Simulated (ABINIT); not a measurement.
# NbPd2 (Immm) in ABINIT: single point with PBEsol

Aim: the single point of NbPd2 with PBEsol.

Program: ABINIT 10.8.3 (patched build). These are calculated values, not measurements. Logs are shortened: lines on timing, memory, paths and dates and some standing lists are left out, and cuts for length are marked. The log counts tension as positive stress, the text compression.

## (1) The undisturbed crystal

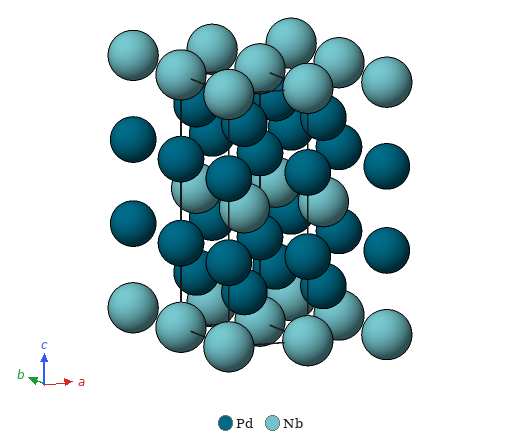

The structure, seen slightly off an axis (palladium blue, niobium teal).

The cell comes from a database or a generator and needn't be the stable form of this composition.

## (2) Single point, PBEsol (atoms moved at random, drawn with an rms of 0.05 Å)

The input, run.abi:

```
pp_dirpath "./"
pseudos "Pd.GGA_PBE-JTH.xml, Nb.GGA_PBE-JTH.xml"

acell 3*1.0 Angstrom
rprim
    -1.4176141950     1.9722901550     4.2204657500
     1.4176141950    -1.9722901550     4.2204657500
     1.4176141950     1.9722901550    -4.2204657500
ntypat 2
znucl 46 41
natom 3
typat 1 1 2
xcart
    -0.0371173925    -0.0045934638     2.8227867690
    -0.0127840448     0.0383294869     5.6017060169
    -0.0211451333    -0.0080074980     0.0039503559 Angstrom
chkprim 0
chksymtnons 0
tolsym 1.0e-6

ecut 22.0
pawecutdg 44.0
pawxcdev 0

kptopt 1
ngkpt 11 11 11
nshiftk 1
shiftk 0.0 0.0 0.0

ixc -116133

nband 30
occopt 3
tsmear 0.05 eV

nstep 100
tolvrs 1.0e-9

iomode 3
prtwf 0
prtden 0
prteig 0
prtebands 0
enunit 2
```

Potentials or basis: JTH PAW PBE v2.0.

Run with:

```console
$ mpirun --bind-to none -np 4 abinit run.abi > log 2>&1
```

run.abo:

```text
.Version 10.8.3 of ABINIT
 Symmetries : space group P1 (#  1); Bravais aP (primitive triclinic)
================================================================================
 Values of the parameters that define the memory need of the present run
     intxc =       0    ionmov =       0      iscf =      17    lmnmax =      18
     lnmax =       6     mgfft =      40  mpssoang =       3    mqgrid =    3001
     natom =       3  nloc_mem =       2    nspden =       1   nspinor =       1
    nsppol =       1      nsym =       1    n1xccc =       1    ntypat =       2
    occopt =       3   xclevel =       2
       mpw =        1587          nfft =       64000          nkpt =         666
Pmy_natom=         1
 PAW method is used; the additional fine FFT grid is defined by:
   mgfftf=        60    nfftf =    216000
================================================================================
================================================================================

--------------------------------------------------------------------------------
------------- Echo of variables that govern the present computation ------------
--------------------------------------------------------------------------------
 -outvars: echo values of preprocessed input variables --------
            acell      1.8897261259E+00  1.8897261259E+00  1.8897261259E+00 Bohr
              amu      1.06420000E+02  9.29063800E+01
          chkprim           0
      chksymtnons           0
             ecut      2.20000000E+01 Hartree
           enunit           2
                       outvar_i_n : Printing only first  50 k-points.
              ixc     -116133
                       outvar_i_n : Printing only first  50 k-points.
         kptrlatt       11    0    0      0   11    0      0    0   11
          kptrlen      5.89358568E+01
            natom           3
            nband          30
            ngfft          40      40      40
          ngfftdg          60      60      60
             nkpt         666
            nstep         100
             nsym           1
           ntypat           2
                       prtocc : prtvol=0, do not print more k-points.
           occopt           3
        pawecutdg      4.40000000E+01 Hartree
         pawxcdev           0
           prtden           0
        prtebands           0
           prteig           0
            prtwf           0
            rprim     -1.4176141950E+00  1.9722901550E+00  4.2204657500E+00
                       1.4176141950E+00 -1.9722901550E+00  4.2204657500E+00
                       1.4176141950E+00  1.9722901550E+00 -4.2204657500E+00
          spgroup           1
           tolsym      1.00000000E-06
           tolvrs      1.00000000E-09
           tsmear      1.83746611E-03 Hartree
            typat      1  1  2
           useylm           1
                       outvars : Printing only first  50 k-points.
           xangst     -3.7117392500E-02 -4.5934638000E-03  2.8227867690E+00
                      -1.2784044800E-02  3.8329486900E-02  5.6017060169E+00
                      -2.1145133300E-02 -8.0074980000E-03  3.9503559000E-03
            xcart     -7.0141706333E-02 -8.6803885513E-03  5.3342939052E+00
                      -2.4158343453E-02  7.2432232788E-02  1.0585690210E+01
                      -3.9958510833E-02 -1.5131978174E-02  7.4650907509E-03
             xred      3.3325200000E-01  3.2132499999E-01 -1.4256000019E-02
                       6.7335300000E-01  6.5912700000E-01  5.2080000107E-03
                      -1.5619999975E-03 -6.9899999935E-03 -9.4879999811E-03
            znucl       46.00000   41.00000

================================================================================

 chkinp: Checking input parameters for consistency.

================================================================================
== DATASET  1 ==================================================================

--- !DatasetInfo
iteration_state: {dtset: 1, }
dimensions: {natom: 3, nkpt: 666, mband: 30, nsppol: 1, nspinor: 1, nspden: 1, mpw: 1587, }
cutoff_energies: {ecut:  22.0, pawecutdg:  44.0, }
electrons: {nelect:   4.90000000E+01, charge:   0.00000000E+00, occopt:   3.00000000E+00, tsmear:   1.83746611E-03, }
meta: {optdriver: 0, ionmov: 0, optcell: 0, iscf: 17, paral_kgb: 0, }
...

 Real(R)+Recip(G) space primitive vectors, cartesian coordinates (Bohr,Bohr^-1):
 R(1)= -2.6789026  3.7270882  7.9755244  G(1)=  0.0000000  0.1341530  0.0626918
 R(2)=  2.6789026 -3.7270882  7.9755244  G(2)=  0.1866436  0.0000000  0.0626918
 R(3)=  2.6789026  3.7270882 -7.9755244  G(3)=  0.1866436  0.1341530  0.0000000
 Unit cell volume ucvol=  3.1852669E+02 bohr^3
 Angles (23,13,12)=  1.46149723E+02  1.32213924E+02  5.98413152E+01 degrees

[... 108 lines left out ...]
- [ -2.91611885E-04,   3.99698477E-03,  -1.94241344E-03, ]
force_length_stats: {min:   3.84065377E-03, max:   8.03121577E-03, mean:   5.44179854E-03, }
...

 Integrated electronic density in atomic spheres:
 ------------------------------------------------
 Atom  Sphere_radius  Integrated_density
    1        2.51165         17.00402093
    2        2.51165         17.00998469
    3        2.22094         10.06178612

================================================================================

 ----iterations are completed or convergence reached----

 Mean square residual over all n,k,spin=   19.814E-10; max=  24.188E-06
 reduced coordinates (array xred) for    3 atoms
       0.333251999996      0.321324999992     -0.014256000019
       0.673353000003      0.659127000000      0.005208000011
      -0.001561999998     -0.006989999993     -0.009487999981
 rms dE/dt=  3.3292E-02; max dE/dt=  6.0309E-02; dE/dt below (all hartree)
    1       0.009168459812      0.022510895163     -0.030843991156
    2      -0.009037900121     -0.053421038831      0.060309381609
    3      -0.000214543572      0.031300048934     -0.029678826047

 cartesian coordinates (angstrom) at end:
    1     -0.03711739250000    -0.00459346380000     2.82278676900000
    2     -0.01278404480000     0.03832948690000     5.60170601690000
    3     -0.02114513330000    -0.00800749800000     0.00395035590000

 cartesian forces (hartree/bohr) at end:
    1      0.00156629794562     0.00289453725882    -0.00197964294450
    2     -0.00127468606041    -0.00689152202614     0.00392205638639
    3     -0.00029161188521     0.00399698476732    -0.00194241344188
 frms,max,avg= 3.3180473E-03 6.8915220E-03  -1.098E-05  1.330E-05 -6.393E-06 h/b

 cartesian forces (eV/Angstrom) at end:
    1      0.08054227870253     0.14884309033659    -0.10179733314028
    2     -0.06554699265414    -0.35437631088312     0.20168024828348
    3     -0.01499528604839     0.20553322054653    -0.09988291514321
 frms,max,avg= 1.7062085E-01 3.5437631E-01  -5.646E-04  6.839E-04 -3.287E-04 e/A
 length scales=  1.889726125908  1.889726125908  1.889726125908 bohr
              =  1.000000000000  1.000000000000  1.000000000000 angstroms
 Fermi (or HOMO) energy (hartree) =   0.48098   Average Vxc (hartree)=  -0.46673
 Eigenvalues (hartree) for nkpt= 666  k points:
 kpt#   1, nband= 30, wtk=  0.00075, kpt=  0.0000  0.0000  0.0000 (reduced coord)
  -2.63008   -2.62874   -1.54485   -1.37485   -1.37415   -1.36986   -1.36821   -1.36576
  -1.36377   -0.66745   -0.66522   -0.64476    0.20978    0.30680    0.32466    0.33610
   0.34279    0.35704    0.36722    0.36744    0.40382    0.40828    0.41184    0.43175
   0.45078    0.47417    0.56428    0.59552    0.67069    0.76414
      occupation numbers for kpt#   1
   2.00000    2.00000    2.00000    2.00000    2.00000    2.00000    2.00000    2.00000
   2.00000    2.00000    2.00000    2.00000    2.00000    2.00000    2.00000    2.00000
   2.00000    2.00000    2.00000    2.00000    2.00000    2.00000    2.00000    2.00000
   2.00000    1.95202    0.00000    0.00000    0.00000    0.00000
 prteigrs : prtvol=0 or 1, do not print more k-points.

 Fermi (or HOMO) energy (eV) =  13.08823   Average Vxc (eV)= -12.70030
 Eigenvalues (   eV  ) for nkpt= 666  k points:
 kpt#   1, nband= 30, wtk=  0.00075, kpt=  0.0000  0.0000  0.0000 (reduced coord)
 -71.56806  -71.53171  -42.03750  -37.41148  -37.39261  -37.27578  -37.23100  -37.16434
 -37.10997  -18.16233  -18.10147  -17.54478    5.70834    8.34849    8.83445    9.14568
   9.32789    9.71547    9.99255    9.99862   10.98847   11.10997   11.20665   11.74855
  12.26639   12.90295   15.35483   16.20502   18.25034   20.79341
 prteigrs : prtvol=0 or 1, do not print more k-points.

--- !EnergyTerms
iteration_state     : {dtset: 1, }
comment             : Components of total free energy in Hartree
kinetic             :  3.90542125782778E+01
hartree             :  4.07655465298079E+01
xc                  : -1.50783375089647E+01
Ewald energy        : -2.46546997371712E+02
psp_core            :  1.64189530306408E+01
local_psp           : -1.44831476205700E+02
PAW spherical_terms : -4.94913342992680E+00
internal            : -3.15167232377577E+02
'-kT*entropy'       : -6.17399713684733E-04
total_energy        : -3.15167849777291E+02
total_energy_eV     : -8.57615409260517E+03
...

--- !EnergyTermsDC
iteration_state     : {dtset: 1, }
comment             : '"Double-counting" decomposition of free energy'
band_energy         : -2.48674538198100E+01
Ewald energy        : -2.46546997371712E+02
psp_core            :  1.64189530306408E+01
xc_dc               : -3.82279687462693E+01
PAW spherical_terms : -2.19437743345689E+01
internal            : -3.15167241241719E+02
'-kT*entropy'       : -6.17399713684733E-04
total_energy_dc     : -3.15167858641433E+02
total_energy_dc_eV  : -8.57615433381077E+03
...

--- !EnergyTermsWithPAWCore
iteration_state     : {dtset: 1, }
comment             : 'Components of total free energy, including PAW core contributions'
Total energy        : -1.39051553657277E+04
Total energy DC     : -1.39051553745919E+04
Total energy (eV)   : -3.78378553467193E+05
Total energy DC (eV): -3.78378553708398E+05
...

 Cartesian components of stress tensor (hartree/bohr^3)
  sigma(1 1)=  2.00986092E-04  sigma(3 2)= -4.62055321E-06
  sigma(2 2)=  2.22766112E-04  sigma(3 1)=  6.47112892E-07
  sigma(3 3)=  2.11100149E-04  sigma(2 1)= -1.95726559E-06

-Cartesian components of stress tensor (GPa)         [Pressure= -6.2260E+00 GPa]
- sigma(1 1)=  5.91321497E+00  sigma(3 2)= -1.35941369E-01
- sigma(2 2)=  6.55400530E+00  sigma(3 1)=  1.90387186E-02
- sigma(3 3)=  6.21078080E+00  sigma(2 1)= -5.75847418E-02

== END DATASET(S) ==============================================================
================================================================================

 -outvars: echo values of variables after computation  --------
            acell      1.8897261259E+00  1.8897261259E+00  1.8897261259E+00 Bohr
           etotal     -3.1516785864E+02
            fcart      1.5662979456E-03  2.8945372588E-03 -1.9796429445E-03
                      -1.2746860604E-03 -6.8915220261E-03  3.9220563864E-03
                      -2.9161188521E-04  3.9969847673E-03 -1.9424134419E-03
            rprim     -1.4176141950E+00  1.9722901550E+00  4.2204657500E+00
                       1.4176141950E+00 -1.9722901550E+00  4.2204657500E+00
                       1.4176141950E+00  1.9722901550E+00 -4.2204657500E+00
           strten      2.0098609181E-04  2.2276611222E-04  2.1110014871E-04
                      -4.6205532078E-06  6.4711289199E-07 -1.9572655916E-06
           xangst     -3.7117392500E-02 -4.5934638000E-03  2.8227867690E+00
                      -1.2784044800E-02  3.8329486900E-02  5.6017060169E+00
                      -2.1145133300E-02 -8.0074980000E-03  3.9503559000E-03
             xred      3.3325200000E-01  3.2132499999E-01 -1.4256000019E-02
                       6.7335300000E-01  6.5912700000E-01  5.2080000107E-03
                      -1.5619999975E-03 -6.9899999935E-03 -9.4879999811E-03
 Calculation completed.
```

It took 16 min on 4 MPI ranks of Arm Neoverse V2, shared host; peak memory 1.4 GiB.

Results:

```yaml
Free_energy: -8576.1543 eV
Pressure: -6.2 GPa
Largest_force: 0.413 eV/Å
Band_gap_on_the_k_mesh: none (metal or under the smearing width)
Valence_electrons_inside_the_program's_atomic_spheres: Pd 17.00, 17.01; Nb 10.06
```

Forces in eV/Å, atoms in the order of the input:
```
Pd   0.081  0.149 -0.102
Pd  -0.066 -0.354  0.202
Nb  -0.015  0.206 -0.100
```

Stress tensor (GPa, compression positive):
```
-5.91  0.06 -0.02
 0.06 -6.55  0.14
-0.02  0.14 -6.21
```

Caveat: the PAW data sets were made with another functional, which shifts forces and pressure a little.
